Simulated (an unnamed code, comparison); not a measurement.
System: MoTe₂ (1T' monoclinic), space group P2_1/m (No. 11).

Method: density functional and related methods for the ideal system with static nuclei, beside a published experiment (unnamed code).

The measurement: neutron powder diffraction, Rietveld; quenched powder with small Te impurity.

Settings: LDA: 420 eV, k mesh 6×10×4, own relaxed cell; PBE+D3(BJ): 420 eV, k mesh 6×10×4, own relaxed cell; PBE: 420 eV, k mesh 6×10×4, own relaxed cell; PBEsol: 420 eV, k mesh 6×10×4, own relaxed cell; r2SCAN: 500 eV, k mesh 6×10×4, own relaxed cell.

What does the calculation give for the lattice constant c (P2_1/m, standard setting) by several levels of theory beside the measured value? The cases: LDA; PBE+D3(BJ); PBE; PBEsol; r2SCAN.

The measured value is 13.8182 ± 0.0011 Å. Nearest: PBEsol. From nearest to farthest: PBEsol 13.66 (−1.1 %); LDA 13.36 (−3.3 %); PBE+D3(BJ) 13.29 (−3.8 %); r2SCAN 14.92 (+8.0 %); PBE 15.80 (+14 %) (values in Å). The measurement lies within the span of the levels: LDA falls short and PBE overshoots, the usual pattern of over- and underbinding; PBE lacks the dispersion attraction, which the corrected levels supply.

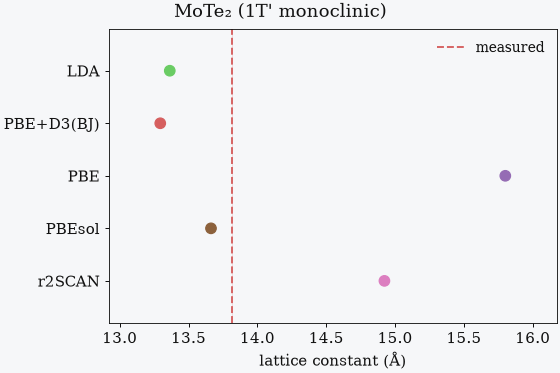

Caveats: about the measurement: quenched powder with small Te impurity and preferred orientation; room temperature; about the measurement and the calculation: same cell length along the layer stacking; measured at 300 K, computed for static nuclei.

Notes kept with the whole set of runs made for this paper; some concern runs or levels that aren't shown here:
- Cells, moduli and phonons were computed without spin-orbit coupling.
- The levels differ in their occupations: smearing of 0.1 eV for LDA, PBE, PBEsol, r2SCAN; smearing of 0.15 eV for PBE+D3(BJ).

Wall times with 12 atoms in the input, where recorded: r2SCAN single point, 12 s; LDA cell relaxation, 1.7 min; PBEsol cell relaxation, 2 min; PBE+D3(BJ) cell relaxation, 3.3 min; r2SCAN cell relaxation (2 runs), 1.8 to 9.5 min each; PBE cell relaxation, 6.7 min. They ran on 8 threads of various AMD EPYC, Arm Neoverse and Intel Xeon processors. The times give a sense of scale, and aren't a controlled comparison. The hosts were shared, and the unnamed code was a development build.
